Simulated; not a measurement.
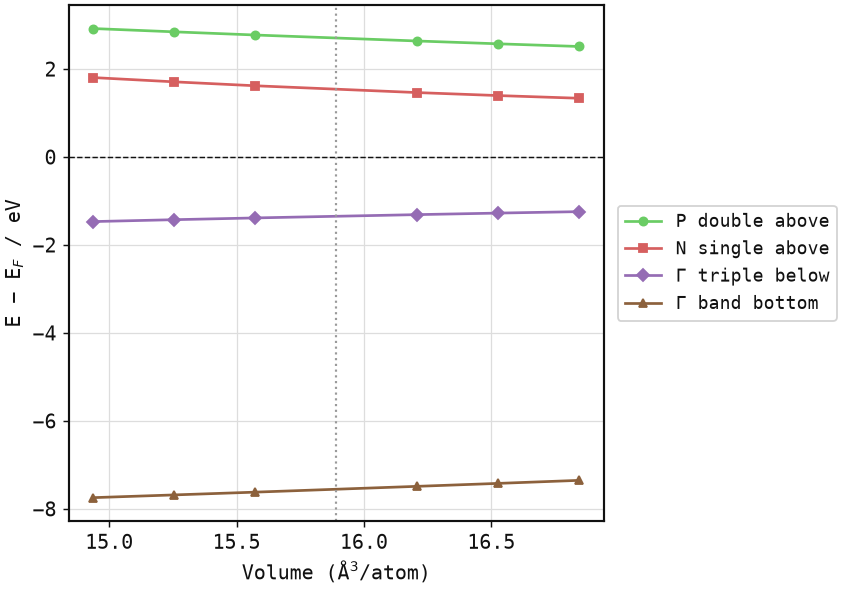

Levels at named k points against volume, from the Fermi level of each run. Each is named by its point, its degeneracy (spin aside) and its side of the Fermi level at the middle volume, where it is the nearest level on that side; the band bottom is the lowest valence level above the core-like shells. One run is left out (dotted line).

System: bcc Mo, space group Im-3m, 1 atom in the primitive cell. The cell is scaled at fixed shape and fractional positions; at the middle volume, cubic a = 3.168 Å. Method: r2SCAN, all-electron LAPW, inner shells corrected to Dirac's equation, no spin polarisation, no spin-orbit coupling, 12×12×12 k mesh, Fermi-Dirac smearing of 0.15 eV.

```csv
volume,P double above (eV),N single above (eV),Γ triple below (eV),Γ band bottom (eV)
14.94 Å³/atom,2.92,1.80,−1.47,−7.75
15.26 Å³/atom,2.85,1.71,−1.43,−7.68
15.57 Å³/atom,2.77,1.62,−1.39,−7.62
16.21 Å³/atom,2.64,1.46,−1.31,−7.49
16.53 Å³/atom,2.57,1.40,−1.28,−7.42
16.85 Å³/atom,2.51,1.33,−1.24,−7.35
```

Q: Estimate the levels at 15.89 Å³/atom.

A: Fits against the logarithm of the volume give +2.71 eV for P double above, +1.54 eV for N single above, −1.35 eV for Γ triple below and −7.55 eV for Γ band bottom. The run gives +2.70, +1.54, −1.35 and −7.56 eV; the largest miss is under 0.01 eV.

Q: How does the occupied bandwidth scale with volume?

A: The Fermi level lies 7.75 eV above the band bottom at the smallest volume and 7.35 eV at the largest, a power law of about V^−0.43.

The Fermi level is that of this mesh and smearing. The pressure runs from 14 to −17 GPa along the series.

Cost: 7 timed runs behind this (r2SCAN single point) needed 7.9 to 11 s of wall time each (median 10 s), on one thread of Intel Xeon Platinum 8259CL (Skylake/Cascade Lake). Launch command: `dft run input.yaml --threads 1 --pin off --max-ram 2560MiB --backend cpu --events-out ev --progress --plain --runs-dir out`. The hosts were shared with other jobs. The program was a development build.
